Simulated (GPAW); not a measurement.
# CaF2 (P4/mmm) in GPAW: single point with PBE

Aim: the single point of CaF2 with PBE.

Program: GPAW 26.7.0. These are calculated values, not measurements. Logs are shortened: lines on timing, memory, paths and dates and some standing lists are left out, and cuts for length are marked. The log counts tension as positive stress, the text compression.

### Step 1. The structure

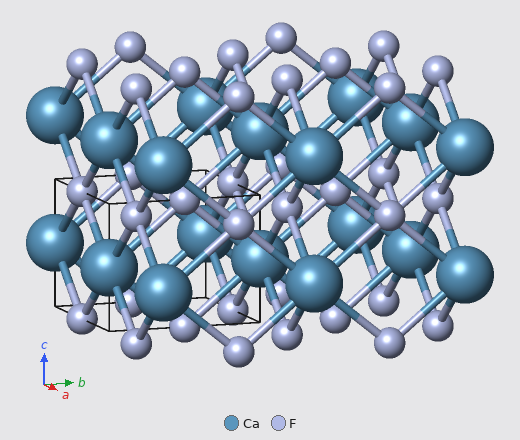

The structure, seen slightly off an axis (calcium blue, fluorine light blue).

The cell comes from a database or a generator and needn't be the stable form of this composition.

### Step 2. Single point, PBE

File run.py:

```python
from ase import Atoms
from ase.dft.bandgap import bandgap
from ase.io import write
from ase.units import GPa
from gpaw import GPAW, PW

atoms = Atoms(['Ca', 'F', 'F'],
              cell=[[3.749573, 0.0, 0.0],
                    [0.0, 3.749573, 0.0],
                    [0.0, 0.0, 3.022894]],
              scaled_positions=[[0.0, 0.0, 0.5],
                                [0.5, 0.0, 0.0],
                                [0.0, 0.5, 0.0]],
              pbc=True)

calc = GPAW(mode=PW(550),
            xc='PBE',
            kpts={'size': (6, 6, 7), 'gamma': True},
            occupations={'name': 'fermi-dirac', 'width': 0.05},
            nbands=22,
            maxiter=120,
            txt='gpaw.txt')
atoms.calc = calc
energy = atoms.get_potential_energy()
forces = atoms.get_forces()
stress = atoms.get_stress()
calc.write('gs.gpw')
write('result.traj', atoms)
print(f'Energy: {energy:.6f} eV')
print('Forces (eV/A):')
print(forces.round(4))
print('Stress (GPa):', (stress / GPa).round(3))
print('Fermi level:', round(calc.get_fermi_level(), 4), 'eV')
print(f'Gap: {bandgap(calc)[0]:.4f} eV, direct: {bandgap(calc, direct=True)[0]:.4f} eV')
```

Potentials or basis: GPAW PAW data sets (gpaw-data 1.2.1), pw.

The run is started by

```bash
$ OMP_NUM_THREADS=1 python run.py
```

gpaw.txt:

```text
__  _  _
 | _ |_)|_||  |
 |__||  | ||/\| - 26.7.0

Input parameters:
  mode=PW(ecut=550.0),
  kpts=MonkhorstPack(size=(6, 6, 7), gamma=True),
  maxiter=120,
  nbands=22,
  occupations=Occupations(name='fermi-dirac', width=0.05),
  xc=XC(name='PBE')

Diagonalizing LCAO Hamiltonian
Converting LCAO to pw mode
   .--------.
  /|        |
 * |        |
 | |        |
 Ca.--------.
 |F        /
 *---F----*

Atoms  # Å, Bohr magnetons
|   | symbol |        x |        y |        z |    initial magnetic moments |
|---|--------|----------|----------|----------|-----------------------------|
| 0 |     Ca | 0.000000 | 0.000000 | 1.511447 | ( 0.0000,  0.0000,  0.0000) |
| 1 |      F | 1.874786 | 0.000000 | 0.000000 | ( 0.0000,  0.0000,  0.0000) |
| 2 |      F | 0.000000 | 1.874786 | 0.000000 | ( 0.0000,  0.0000,  0.0000) |

Unit cell  # Å
| periodic |        x |        y |        z |  lengths |    angles |
|----------|----------|----------|----------|----------|-----------|
|      yes | 3.749573 | 0.000000 | 0.000000 | 3.749573 | 90.000000 |
|      yes | 0.000000 | 3.749573 | 0.000000 | 3.749573 | 90.000000 |
|      yes | 0.000000 | 0.000000 | 3.022894 | 3.022894 | 90.000000 |

Number of symmetries: 16
Symmetry operations  # r_c * U_cc + t_c -> r_c
|    | kind |            matrix            |
|----|------|------------------------------|
|  0 |  E   |  1, 0, 0,  0, 1, 0,  0, 0, 1 |
|  1 |  σ   |  1, 0, 0,  0, 1, 0,  0, 0,-1 |
|  2 |  σ   |  1, 0, 0,  0,-1, 0,  0, 0, 1 |
|  3 |  C2  |  1, 0, 0,  0,-1, 0,  0, 0,-1 |
|  4 |  σ   |  0, 1, 0,  1, 0, 0,  0, 0, 1 |
|  5 |  C2  |  0, 1, 0,  1, 0, 0,  0, 0,-1 |
|  6 |  C4  |  0, 1, 0, -1, 0, 0,  0, 0, 1 |
|  7 |  S4  |  0, 1, 0, -1, 0, 0,  0, 0,-1 |
|  8 |  C4  |  0,-1, 0,  1, 0, 0,  0, 0, 1 |
|  9 |  S4  |  0,-1, 0,  1, 0, 0,  0, 0,-1 |
| 10 |  σ   |  0,-1, 0, -1, 0, 0,  0, 0, 1 |
| 11 |  C2  |  0,-1, 0, -1, 0, 0,  0, 0,-1 |
| 12 |  σ   | -1, 0, 0,  0, 1, 0,  0, 0, 1 |
| 13 |  C2  | -1, 0, 0,  0, 1, 0,  0, 0,-1 |
| 14 |  C2  | -1, 0, 0,  0,-1, 0,  0, 0, 1 |
| 15 |  i   | -1, 0, 0,  0,-1, 0,  0, 0,-1 |

BZ-sampling:
  Number of BZ points: 252
  Number of IBZ points: 40

  Monkhorst-Pack size: [6, 6, 7]
  Monkhorst-Pack shift: [0.08333333333333333, 0.08333333333333333, 0.0]

K-points  # in reciprocal-cell coordinates
|     |                                coordinates |     weight |
|-----|--------------------------------------------|------------|
|   0 | (  0.00000000,   0.00000000,   0.00000000) | 0.00396825 |
|   1 | (  0.00000000,   0.00000000,   0.14285714) | 0.00793651 |
|   2 | (  0.00000000,   0.00000000,   0.28571429) | 0.00793651 |
|   3 | (  0.00000000,   0.00000000,   0.42857143) | 0.00793651 |
|   4 | (  0.16666667,   0.00000000,   0.00000000) | 0.01587302 |
|   5 | (  0.16666667,   0.00000000,   0.14285714) | 0.03174603 |
|   6 | (  0.16666667,   0.00000000,   0.28571429) | 0.03174603 |
|   7 | (  0.16666667,   0.00000000,   0.42857143) | 0.03174603 |
|   8 | (  0.16666667,   0.16666667,   0.00000000) | 0.01587302 |
|   9 | (  0.16666667,   0.16666667,   0.14285714) | 0.03174603 |
| ... |                                            |            |
|  39 | (  0.50000000,   0.50000000,   0.42857143) | 0.00793651 |

Plane wave coefficients: 1276
Cutoff: 550.0 eV

Spin-components: 1 (collinear spins)
Bands:           22
Projectors:      15
Spin-degeneracy: 2
Datatype:        complex128

Parallelization:
  kpt:    1
  domain: 1
  band:   1

Density:
  Valence electrons: 24.0
  Components: 1
  Grid points: [21 21 18]
  Charge: 0.0  # |e|

Potential:
  Grid points: [21 21 18]

species:
  Ca:
    name:    Calcium
    Z:       20.0
    valence: 10
    core:    10
    charge:  0.0  # [|e|]
    compensation charges:
      type: gauss
      rc: 0.37  # [Å]
      lmax: 2
    cutoffs:
      filter: 2.10  # [Å]
      core: 1.17  # [Å]
    projectors
    | kind |    occ | energy [eV] | rcut [Å] |
    |------|--------|-------------|----------|
    |   3s |  2.000 |     -47.086 |    1.175 |
    |   4s |  2.000 |      -3.766 |    1.175 |
    |   3p |  6.000 |     -28.008 |    1.154 |
    |    p |        |      -0.797 |    1.154 |
    |    d |        |       0.000 |    0.937 |

    Using partial waves for Ca as LCAO basis

  F:
    name:    Fluorine
    Z:       9.0
    valence: 7
    core:    2
    charge:  0.0  # [|e|]
    compensation charges:
      type: gauss
      rc: 0.20  # [Å]
      lmax: 2
    cutoffs:
      filter: 1.14  # [Å]
      core: 0.74  # [Å]
    projectors
    | kind |    occ | energy [eV] | rcut [Å] |
    |------|--------|-------------|----------|
    |   2s |  2.000 |     -29.898 |    0.635 |
    |   2p |  5.000 |     -11.110 |    0.635 |
    |    s |        |      -2.687 |    0.635 |
    |    p |        |      16.102 |    0.635 |
    |    d |        |       0.000 |    0.635 |

    Using partial waves for F as LCAO basis

Reference energy: -23939.030803  # eV

eigensolver:
  PPCG
  Converge bands: occupied
  niter=2

density mixing:
  MSR1-Mixer
  Pratt-step length: 0.05
  Maximum mixing coefficient: 0.75
  Old densities: 10
  SVD Regularization: 0.005
  Good broyden scale: 1.0
  Trust region scale: 1.0
  Backstep threshold: 4.0
  History deletion threshold: 6.0
  Fourier metric: weight=20.0, sigma=0.015

occupation numbers:
  Fermi-Dirac:
    width: 0.0500  # eV

poisson solver:
  ecut: 4400.0  # eV

xc functional:
  name: PBE with 2 nearest neighbor stencil

convergence criteria:
- Maximum [total energy] change in last 3 cyles: 0.0005 eV / valence electron
- Maximum integral of absolute [dens]ity change: 0.0001 electrons / valence electron
- Maximum integral of absolute [eigenst]ate change: 4e-08 eV^2 / valence electron
maximum number of iterations: 120

SCF iterations
|iter     | |      energy | eigst |  dens |
|---------|-|-------------|-------|-------|
|iter:   1| |  -17.343706 | -0.04 |       |
|iter:   2| |  -17.116437 | -2.04 | -1.13 |
|iter:   3| |  -16.494615 | -1.07 | -1.17 |
|iter:   4| |  -16.517508 | -3.61 | -1.60 |
|iter:   5| |  -16.534447 | -3.46 | -1.87 |
|iter:   6| |  -16.534613 | -5.23 | -2.93 |
|iter:   7| |  -16.534662c| -5.92 | -3.28 |
|iter:   8| |  -16.534663c| -7.65c| -4.19c|

Converged in 8 steps
Energy contributions relative to reference atoms: (reference = -23939.030803)

Energy contributions:
  Kinetic:          19.019375
  Coulomb:         -17.298484
  Zero:             -0.102711
  External:          0.000000
  Xc:              -18.152843
  Entropy:          -0.000000
  Spinorbit:         0.000000
  ----------------------------
  Free energy:     -16.534663
  Extrapolated:    -16.534663

dipole moment: (-23.562320, -23.562320, -18.042221)  # |e|*Ang

Fermi level: 3.264
Eigenvalues  # (at kpt = [0.000, 0.000, 0.000])
| band index |      eig [eV] | occ [0-2] |
|------------|---------------|-----------|
|          0 |       -36.136 |     2.000 |
|        ... |               |           |
|          4 |       -17.104 |     2.000 |
|          5 |       -16.852 |     2.000 |
|          6 |        -0.926 |     2.000 |
|          7 |        -0.926 |     2.000 |
|          8 |        -0.044 |     2.000 |
|          9 |         0.340 |     2.000 |
[... 8 lines left out ...]
|         18 |        16.836 |     0.000 |
|         19 |        18.595 |     0.000 |
|        ... |               |           |
|         21 |        22.965 |     0.000 |

Gap: 5.167 eV
Transition (v -> c):
  (s=0, k=39, n=11, [0.50, 0.50, 0.43]) -> (s=0, k=0, n=12, [0.00, 0.00, 0.00])
Direct/indirect transitions are different
Direct gap: 5.756 eV
Transition at: (s=0, k=0, n=11, [0.00, 0.00, 0.00])

Forces  # eV/Ang
|        x |        y |       z |
|----------|----------|---------|
| -0.00000 | -0.00000 | 0.00000 |  # Ca   0
| -0.00000 | -0.00000 | 0.00000 |  # F    1
| -0.00000 | -0.00000 | 0.00000 |  # F    2

Stress tensor  # eV/Ang^3
|        x |        y |        z |
|----------|----------|----------|
| 0.008727 | 0.000000 | 0.000000 |
| 0.000000 | 0.008727 | 0.000000 |
| 0.000000 | 0.000000 | 0.008876 |

# Writing to gs.gpw (mode='')
```

Wall time 20 s (1 thread of Arm Neoverse V1, shared host); peak memory 0.15 GiB.

The run converged, but some of its settings lie outside the range that counts as converged, so its numbers aren't taken as properties of the crystal.

What came out:

* Free energy: -16.5347 eV
* Pressure: -1.4 GPa
* Band gap on the k mesh: 5.17 eV, indirect (least direct gap 5.76 eV)

Caveat: the cutoff is short for stress and forces, so pressures can be off by a GPa or more; an odd mesh through Γ misses points on the zone boundary, where band edges often lie.
